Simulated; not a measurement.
# Mending a single-point calculation on C

System: C (12 atoms in the cell).
Method of the first run: DFT, LDA, plane waves, PAW.

The structure derives from an entry of the Crystallography Open Database. Text and figures count atoms from 1; the logs count them from 0 in places.

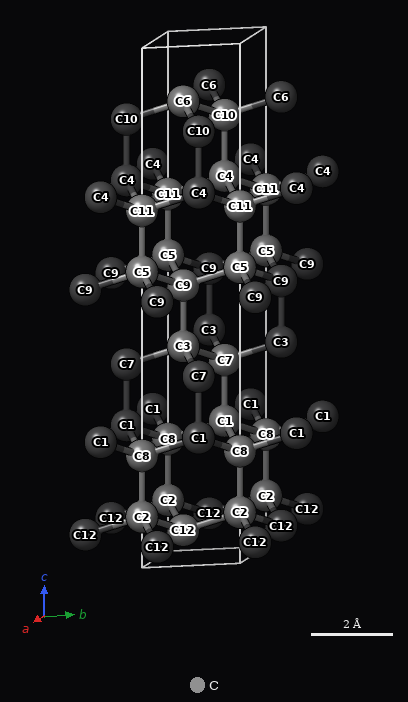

Fig. 1: The input geometry (ball-and-stick view of the cell of the calculation, set on other vectors, seen slightly off an axis; neighbours outside the cell are drawn fainter; atoms are numbered from 1 in the order of the input). An atom can appear more than once, as a periodic image. Near neighbours in the periodic cell (some may lie outside the picture): C has 4 C at 1.54 Å; C has 3 C at 1.54 Å.

### The input, the first run
```yaml
crystal:
  lattice:
    - [1.7834, -1.7834, 0.0]
    - [1.7834, 0.0, -1.7834]
    - [7.5666127019, 7.5666127019, 7.5666127019]
  atoms:
    - { symbol: Cx, position: [0.6666666667, 0.6666666667, 0.2553658459] }
    - { symbol: C, position: [0.0, 0.0, 0.098236972] }
    - { symbol: C, position: [0.3333333333, 0.3333333333, 0.4124947198] }
    - { symbol: C, position: [0.6666666667, 0.6666666667, 0.7267524677] }
    - { symbol: C, position: [1.0, 1.0, 0.5696235938] }
    - { symbol: C, position: [0.3333333333, 0.3333333333, 0.8838813416] }
    - { symbol: C, position: [0.6666666667, 0.6666666667, 0.3732125014] }
    - { symbol: C, position: [1.0, 1.0, 0.2160836274] }
    - { symbol: C, position: [0.3333333333, 0.3333333333, 0.5303413753] }
    - { symbol: C, position: [0.6666666667, 0.6666666667, 0.8445991232] }
    - { symbol: C, position: [0.0, 0.0, 0.6874702492] }
    - { symbol: C, position: [0.3333333333, 0.3333333333, 0.0589547535] }
basis:
  ecutwfc: 420
kpoints:
  mp_grid: { grid: [10, 10, 2] }
hamiltonian:
  xc: lda
scf:
  occupations: { method: gaussian, width: 0.05 }
  max_iter: 50
output:
  forces: true
  eigenvalues: true
  stress: true
```

Command:
```bash
dft run input.yaml --threads 2 --pin off --max-ram 5120MiB --backend cpu --events-out ev --progress --plain --runs-dir out
```

Hardware: 2 threads of Arm Neoverse V1, 24 GiB of memory available, shared host.

### Output (the first run)
```
Error: YAML parse error: error: line 7 column 17: `Cx` is not an element symbol (H … Og, case-exact)
 --> <input>:7:17
  |
5 |     - [7.5666127019, 7.5666127019, 7.5666127019]
6 |   atoms:
7 |     - { symbol: Cx, position: [0.6666666667, 0.6666666667, 0.2553658459] }
  |                 ^ `Cx` is not an element symbol (H … Og, case-exact)
8 |     - { symbol: C, position: [0.0, 0.0, 0.098236972] }
9 |     - { symbol: C, position: [0.3333333333, 0.3333333333, 0.4124947198] }
  |
```

> What went wrong, and how is the input to be mended?

A setting was made wrong on purpose: an unknown element (`crystal.atoms[0].symbol`). The program refused the input: “YAML parse error: error: line 7 column 17: `Cx` is not an element symbol (H … Og, case-exact) --> <input>:7:17 | 5 | - [7.5666127019, 7.5666127019, 7.5666127019] 6 | atoms: 7 | - { symbol: Cx, position: [0.6666666667, 0.6666666667, 0.2553658459] } | ^ `Cx` is not an element symbol (H … Og, case-exact) 8 | - { symbol: …”

A run of the same system that converges differs from this input as follows (lines with − go, lines with + come):
```diff
-    - { symbol: Cx, position: [0.6666666667, 0.6666666667, 0.2553658459] }
+    - { symbol: C, position: [0.6666666667, 0.6666666667, 0.2553658459] }
-  max_iter: 50
```

### Output, shortened to warnings, some set-up lines, iterations and results (the second run)
```
Basis set: ecut = 420 eV, 1441 PW (Γ)
Symmetry: 12 space group operations
k-points: 28 of 200
Initial density: superposition of atomic densities (neutral atoms: chi_scale 0, normalization atom), corrected by the library's trained network
[...]
SCF iter   1: F=—  HF=-2913.472648 eV  |F-HF|=—  |Δ(HF+E_count)|=         —  Δρ=8.82e-3  dr2=1.59e-1  ethr=1.77e-3  ⟨swp⟩=6.1  Hψ=4608  notcnv=0  defer=56
SCF iter   2: F=—  HF=-2913.444796 eV  |F-HF|=—  |Δ(HF+E_count)|=   2.79e-2  Δρ=3.69e-3  dr2=1.47e-2  ethr=3.32e-4  ⟨swp⟩=2.2  Hψ=1461  notcnv=0  defer=175
SCF iter   3: F=—  HF=-2913.442079 eV  |F-HF|=—  |Δ(HF+E_count)|=   2.72e-3  Δρ=1.26e-3  dr2=1.39e-3  ethr=3.07e-5  ⟨swp⟩=2.0  Hψ=1254  notcnv=0  defer=98
SCF iter   4: F=—  HF=-2913.441797 eV  |F-HF|=—  |Δ(HF+E_count)|=   2.82e-4  Δρ=3.71e-4  dr2=9.16e-5  ethr=2.90e-6  ⟨swp⟩=2.1  Hψ=1181  notcnv=0  defer=98
SCF iter   5: F=—  HF=-2913.441776 eV  |F-HF|=—  |Δ(HF+E_count)|=   2.12e-5  Δρ=1.02e-4  dr2=2.80e-6  ethr=1.91e-7  ⟨swp⟩=2.0  Hψ=1327  notcnv=0  defer=98
SCF iter   6: F=—  HF=-2913.441776 eV  |F-HF|=—  |Δ(HF+E_count)|=   3.06e-7  Δρ=2.43e-5  dr2=3.10e-7  ethr=5.84e-9  ⟨swp⟩=2.1  Hψ=1407  notcnv=0  defer=98
SCF iter   7: F=-2913.441776 eV  HF=-2913.441776 eV  |F-HF|=1.76e-9  |Δ(HF+E_count)|=   7.27e-8  Δρ=3.91e-6  dr2=4.35e-9  ethr=2.08e-10  ⟨swp⟩=10.8  Hψ=4220  notcnv=0
SCF 1 converged in 7 iterations: F = -2913.441776 eV  dr2 = 4.35e-9
SCF converged after 7 iterations
Free energy (F): -2913.441776 eV
Harris-Foulkes:  -2913.441776 eV  (|F-HF|=1.76e-9)
Internal energy: -2913.441776 eV  (E = F + TS)
E sigma→0 (E₀):  -2913.441776 eV
Fermi energy:    13.125685 eV
--- Per-component energies (eV) ---
  E_band       = 155.883957
  E_kinetic    = 1094.248855
  E_local      = -1050.697892  (includes V_loc(G=0)·N_el)
  E_nonlocal   = 331.382166
  E_hartree    = 293.321717
  E_xc         = -576.067815
  E_vxc        = -716.802288  (∫ρ·V_xc dr)
  E_paw        = -1099.876671  (= ΣΔE_a)
  E_vpaw       = -88.890515  (= ΣTr[D̂ρ^β])
  E_aug_tail   = 0.000120  (compensation charges beyond the density's cutoff)
  E_ewald      = -1906.506247
  E_core_change = 0.753990  (= ΣΔE_core)
  E_smearing   = -0.000000  (= −TS)
  E_closure    = -0.000000  (closes the sum)
  Σ components = -2913.441776   (vs F -2913.441776, Δ=0.00e0)
--- Forces (eV/Å), atoms counted from 1 ---
  atom   1  C     -0.05488122    -0.05488122    -0.05488122
  atom   2  C     -1.62010859    -1.62010859    -1.62010859
  atom   3  C     -0.00682353    -0.00682353    -0.00682353
  atom   4  C     -0.21293893    -0.21293893    -0.21293893
  atom   5  C     -0.01776222    -0.01776222    -0.01776222
  atom   6  C      0.19723984     0.19723984     0.19723984
  atom   7  C      0.01776222     0.01776222     0.01776222
  atom   8  C      0.21293893     0.21293893     0.21293893
  atom   9  C      0.00682353     0.00682353     0.00682353
  atom  10  C      1.62010859     1.62010859     1.62010859
  atom  11  C      0.05488122     0.05488122     0.05488122
  atom  12  C     -0.19723984    -0.19723984    -0.19723984
  max |Σ_I F_I| component: 5.27e-16 eV/Å
--- Stress (GPa, compression-positive) ---
      -19.958293      -5.717727      -5.717727
       -5.717727     -19.958293      -5.717727
       -5.717727      -5.717727     -19.958293
  P = ⅓ Tr σ = -19.9583 GPa (-199.583 kbar)
```

### The two runs side by side

```csv
quantity,the first run,the second run
outcome,refused,converged
free energy per atom (eV),–,−242.7868
gap on the mesh (eV),–,1.98
pressure (GPa),–,−19.96
volume per atom (Å³),–,6.02
largest force (eV/Å),–,2.806
SCF iterations,–,7
irreducible k-points,–,28
plane waves at Γ,–,1441
```

Notes on the second run: The cell is under a tension of 20.0 GPa at this level, so it is not at its volume of zero pressure.
